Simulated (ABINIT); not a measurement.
## Positron calculation of Al (part 1 of 2)

Al (P6₃/mmc, 4 atoms in the cell), computed with Kohn-Sham DFT of a periodic cell, PBEsol, JTH PAW PBE v2.0, no spin polarisation (ABINIT 10.8.3).

The structure derives from a Materials Project entry. Some settings of this run were made unusual or wrong on purpose.

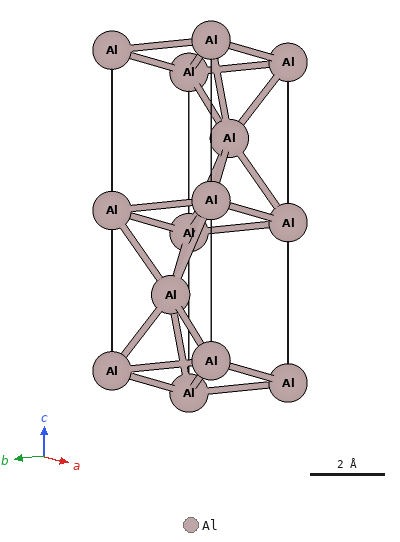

Fig. 1: The input geometry (ball-and-stick view of the cell of the calculation, seen at an oblique angle). An atom can appear more than once, as a periodic image. Near neighbours in the periodic cell (some may lie outside the picture): Al has 12 Al at 2.82 to 2.83 Å.

Input
```
# Datasets
ndtset 2

# Pseudopotentials
pp_dirpath "./"
pseudos "Al.GGA_PBE-JTH.xml"

# Structure
acell 5.342401309 5.3424013089 17.359011085
rprim
     1.0000000000     0.0000000000     0.0000000000
    -0.5000000000     0.8660254038     0.0000000000
     0.0000000000     0.0000000000     1.0000000000
ntypat 1
znucl 13
natom 4
typat 1 1 1 1
xred
            2/3            1/3            3/4
            0.0            0.0            1/2
            1/3            2/3            1/4
            0.0            0.0            0.0

# Plane-wave basis
ecut 11.0
pawecutdg 22.0

# Exchange and correlation
ixc -116133

# SCF cycle
nstep 75

# Output
iomode 3
prteig 0
prtebands 0
prtwf 0

# Dataset 1: electrons
kptopt1 1
ngkpt1 8 8 2
nshiftk1 1
shiftk1 0.0 0.0 0.0
nband1 10
occopt1 7
tsmear1 0.00734986
tolvrs1 1.0e-10
prtden1 1

# Dataset 2: positron in the electrons' density
positron2 1
ixcpositron2 3
getden2 1
kptopt2 0
nkpt2 1
kpt2 0.0 0.0 0.0
nband2 8
occopt2 1
posocc2 1.0
toldfe2 1.0e-7
nline2 10
nnsclo2 2
optforces2 0
optstress2 0
prtden2 0
```

Hardware: 1 thread of Arm Neoverse V1, 112 GiB of memory available, shared host.

Command:
```bash
abinit run.abi > log 2>&1
```

Log
```
.Version 10.8.3 of ABINIT
 DATASET    1 : space group P6_3/m m c (#194); Bravais hP (primitive hexag.)
================================================================================
 Values of the parameters that define the memory need for DATASET  1.
     intxc =       0    ionmov =       0      iscf =      17    lmnmax =       8
     lnmax =       4     mgfft =      54  mpssoang =       2    mqgrid =    3666
     natom =       4  nloc_mem =       2    nspden =       1   nspinor =       1
    nsppol =       1      nsym =      24    n1xccc =       1    ntypat =       1
    occopt =       7   xclevel =       2
       mpw =         757          nfft =       13824          nkpt =          20
 PAW method is used; the additional fine FFT grid is defined by:
   mgfftf=        75    nfftf =     43200
================================================================================
================================================================================

 DATASET    2 : space group P6_3/m m c (#194); Bravais hP (primitive hexag.)
================================================================================
 Values of the parameters that define the memory need for DATASET  2.
     intxc =       0    ionmov =       0      iscf =      17    lmnmax =       8
     lnmax =       4     mgfft =      54  mpssoang =       2    mqgrid =    3666
     natom =       4  nloc_mem =       2    nspden =       1   nspinor =       1
    nsppol =       1      nsym =      24    n1xccc =       1    ntypat =       1
    occopt =       1   xclevel =       2
       mpw =         361          nfft =       13824          nkpt =           1
 PAW method is used; the additional fine FFT grid is defined by:
   mgfftf=        75    nfftf =     43200
================================================================================
================================================================================

--------------------------------------------------------------------------------
------------- Echo of variables that govern the present computation ------------
--------------------------------------------------------------------------------
 -outvars: echo values of preprocessed input variables --------
            acell      5.3424013090E+00  5.3424013089E+00  1.7359011085E+01 Bohr
              amu      2.69815390E+01
             ecut      1.10000000E+01 Hartree
           getden1          0
           getden2          1
              ixc     -116133
      ixcpositron1          1
      ixcpositron2          3
           jdtset        1    2
           kptopt1          1
           kptopt2          0
         kptrlatt        8    0    0      0    8    0      0    0    2
          kptrlen1     3.47180222E+01
          kptrlen2     3.00000000E+01
            natom           4
            nband1         10
            nband2          8
           ndtset           2
            ngfft          16      16      54
          ngfftdg          24      24      75
             nkpt1         20
             nkpt2          1
            nline1          4
            nline2         10
           nnsclo1          0
           nnsclo2          2
            nstep          75
             nsym          24
           ntypat           1
           occopt1          7
           occopt2          1
        optforces1          2
        optforces2          0
        optstress1          1
        optstress2          0
        pawecutdg      2.20000000E+01 Hartree
         positron1          0
         positron2          1
           prtden1          1
           prtden2          0
        prtebands           0
           prteig           0
            prtwf           0
            rprim      1.0000000000E+00  0.0000000000E+00  0.0000000000E+00
                      -5.0000000000E-01  8.6602540380E-01  0.0000000000E+00
                       0.0000000000E+00  0.0000000000E+00  1.0000000000E+00
           shiftk1     0.00000000E+00  0.00000000E+00  0.00000000E+00
           shiftk2     5.00000000E-01  5.00000000E-01  5.00000000E-01
          spgroup         194
           toldfe1     0.00000000E+00 Hartree
           toldfe2     1.00000000E-07 Hartree
           tolvrs1     1.00000000E-10
           tolvrs2     0.00000000E+00
           tsmear1     7.34986000E-03 Hartree
           tsmear2     1.00000000E-02 Hartree
            typat      1  1  1  1
           useylm           1
           xangst      1.4135385112E+00  8.1610683992E-01  6.8894947978E+00
                       0.0000000000E+00  0.0000000000E+00  4.5929965319E+00
                       1.7639033098E-11  1.6322136798E+00  2.2964982659E+00
                       0.0000000000E+00  0.0000000000E+00  0.0000000000E+00
            xcart      2.6712006545E+00  1.5422184169E+00  1.3019258314E+01
                       0.0000000000E+00  0.0000000000E+00  8.6795055425E+00
                       3.3332941681E-11  3.0844368339E+00  4.3397527713E+00
                       0.0000000000E+00  0.0000000000E+00  0.0000000000E+00
             xred      6.6666666667E-01  3.3333333333E-01  7.5000000000E-01
                       0.0000000000E+00  0.0000000000E+00  5.0000000000E-01
                       3.3333333333E-01  6.6666666667E-01  2.5000000000E-01
                       0.0000000000E+00  0.0000000000E+00  0.0000000000E+00
            znucl       13.00000

================================================================================

 chkinp: Checking input parameters for consistency, jdtset=   1.

 chkinp: Checking input parameters for consistency, jdtset=   2.

================================================================================
== DATASET  1 ==================================================================

--- !DatasetInfo
iteration_state: {dtset: 1, }
dimensions: {natom: 4, nkpt: 20, mband: 10, nsppol: 1, nspinor: 1, nspden: 1, mpw: 757, }
cutoff_energies: {ecut:  11.0, pawecutdg:  22.0, }
electrons: {nelect:   1.20000000E+01, charge:   0.00000000E+00, occopt:   7.00000000E+00, tsmear:   7.34986000E-03, }
meta: {optdriver: 0, ionmov: 0, optcell: 0, iscf: 17, paral_kgb: 0, }
...

 Real(R)+Recip(G) space primitive vectors, cartesian coordinates (Bohr,Bohr^-1):
 R(1)=  5.3424013  0.0000000  0.0000000  G(1)=  0.1871817  0.1080694  0.0000000
 R(2)= -2.6712007  4.6266553  0.0000000  G(2)=  0.0000000  0.2161389  0.0000000
 R(3)=  0.0000000  0.0000000 17.3590111  G(3)=  0.0000000  0.0000000  0.0576070
 Unit cell volume ucvol=  4.2907047E+02 bohr^3
 Angles (23,13,12)=  9.00000000E+01  9.00000000E+01  1.20000000E+02 degrees

 Coarse grid specifications (used for wave-functions):

 getcut: wavevector=  0.0000  0.0000  0.0000  ngfft=  16  16  54
         ecut(hartree)=     11.000   => boxcut(ratio)=   2.00596

 Fine grid specifications (used for densities):

 getcut: wavevector=  0.0000  0.0000  0.0000  ngfft=  24  24  75
         ecut(hartree)=     22.000   => boxcut(ratio)=   2.01897

--- Pseudopotential description ------------------------------------------------
- pspini: atom type   1  psp file is ./Al.GGA_PBE-JTH.xml
 Pseudopotential format is: paw10
 basis_size (lnmax)=  4 (lmn_size=  8), orbitals=   0   0   1   1
 Spheres core radius: rc_sph= 1.90363307
 Shapefunction is SIN type: shapef(r)=[sin(pi*r/rshp)/(pi*r/rshp)]**2
 Radius for shape functions =  1.60786206
 Compensation charge density is not taken into account in XC energy/potential

  -1.75301938E+02                                ecore*ucvol(ha*bohr**3)
--------------------------------------------------------------------------------

================================================================================

--- !BeginCycle
iteration_state: {dtset: 1, }
solver: {iscf: 17, nstep: 75, nline: 4, wfoptalg: 10, }
tolerances: {tolvrs: 1.00E-10, }
...

     iter   Etot(hartree)      deltaE(h)  residm     nres2
 ETOT  1  -8.3771857996563    -8.377E+00 1.730E-01 5.158E-01
 ETOT  2  -8.4059015256232    -2.872E-02 1.479E-02 8.116E-02
 ETOT  3  -8.4052202938652     6.812E-04 2.382E-03 1.523E-03
 ETOT  4  -8.4051938083659     2.649E-05 1.724E-04 4.615E-05
 ETOT  5  -8.4051933761479     4.322E-07 1.007E-04 4.343E-07
 ETOT  6  -8.4051933697382     6.410E-09 4.955E-05 1.468E-08
 ETOT  7  -8.4051933697523    -1.407E-11 5.358E-05 2.024E-10
 ETOT  8  -8.4051933697537    -1.405E-12 3.630E-05 1.272E-11

 At SCF step    8       nres2   =  1.27E-11 < tolvrs=  1.00E-10 =>converged.

 Cartesian components of stress tensor (hartree/bohr^3)
  sigma(1 1)= -8.39277442E-05  sigma(3 2)=  0.00000000E+00
  sigma(2 2)= -8.39277442E-05  sigma(3 1)=  0.00000000E+00
  sigma(3 3)= -9.15844041E-05  sigma(2 1)=  1.11971921E-14

--- !ResultsGS
iteration_state: {dtset: 1, }
comment   : Summary of ground state results
lattice_vectors:
- [  5.3424013,   0.0000000,   0.0000000, ]
- [ -2.6712007,   4.6266553,   0.0000000, ]
- [  0.0000000,   0.0000000,  17.3590111, ]
lattice_lengths: [   5.34240,    5.34240,   17.35901, ]
lattice_angles: [ 90.000,  90.000, 120.000, ] # degrees, (23, 13, 12)
lattice_volume:   4.2907047E+02
convergence: {deltae: -1.405E-12, res2:  1.272E-11, residm:  3.630E-05, diffor: null, }
etotal    :  -8.40519337E+00
entropy   :   0.00000000E+00
fermie    :   3.43487516E-01
cartesian_stress_tensor: # hartree/bohr^3
- [ -8.39277442E-05,   1.11971921E-14,   0.00000000E+00, ]
- [  1.11971921E-14,  -8.39277442E-05,   0.00000000E+00, ]
- [  0.00000000E+00,   0.00000000E+00,  -9.15844041E-05, ]
pressure_GPa:   2.5443E+00
xred      :
- [  6.6667E-01,   3.3333E-01,   7.5000E-01, Al]
- [  0.0000E+00,   0.0000E+00,   5.0000E-01, Al]
- [  3.3333E-01,   6.6667E-01,   2.5000E-01, Al]
- [  0.0000E+00,   0.0000E+00,   0.0000E+00, Al]
cartesian_forces: # hartree/bohr
- [ -7.87521925E-31,  -4.54675995E-31,   4.06625001E-24, ]
- [ -7.87521925E-31,  -4.54675995E-31,  -0.00000000E+00, ]
- [  2.36256577E-30,   1.36402799E-30,  -4.06625001E-24, ]
- [ -7.87521925E-31,  -4.54675995E-31,  -0.00000000E+00, ]
force_length_stats: {min:   9.09351990E-31, max:   4.06625001E-24, mean:   2.03312546E-24, }
...

 Integrated electronic density in atomic spheres:
 ------------------------------------------------
 Atom  Sphere_radius  Integrated_density
    1        1.90363          0.75796825
    2        1.90363          0.74495388
    3        1.90363          0.75796825
    4        1.90363          0.74911362

================================================================================

 ----iterations are completed or convergence reached----

 Mean square residual over all n,k,spin=   51.506E-08; max=  36.296E-06
 reduced coordinates (array xred) for    4 atoms
       0.666666666667      0.333333333333      0.750000000000
       0.000000000000      0.000000000000      0.500000000000
       0.333333333333      0.666666666667      0.250000000000
       0.000000000000      0.000000000000      0.000000000000
 rms dE/dt=  2.8817E-23; max dE/dt=  7.0586E-23; dE/dt below (all hartree)
    1       0.000000000000      0.000000000000     -0.000000000000
    2       0.000000000000      0.000000000000      0.000000000000
    3      -0.000000000000      0.000000000000      0.000000000000
    4       0.000000000000      0.000000000000      0.000000000000

 cartesian coordinates (angstrom) at end:
    1      1.41353851116044     0.81610683992268     6.88949479782201
    2      0.00000000000000     0.00000000000000     4.59299653188134
    3      0.00000000001764     1.63221367984536     2.29649826594067
    4      0.00000000000000     0.00000000000000     0.00000000000000

 cartesian forces (hartree/bohr) at end:
    1     -0.00000000000000    -0.00000000000000     0.00000000000000
    2     -0.00000000000000    -0.00000000000000    -0.00000000000000
    3      0.00000000000000     0.00000000000000    -0.00000000000000
    4     -0.00000000000000    -0.00000000000000    -0.00000000000000
 frms,max,avg= 1.6600396E-24 4.0662500E-24   0.000E+00  0.000E+00  0.000E+00 h/b
```

Time and hardware: the ABINIT run behind this (4 atoms in its input) needed 5.2 s (wall time) on one thread of Arm Neoverse V1. The machine was shared with other jobs.
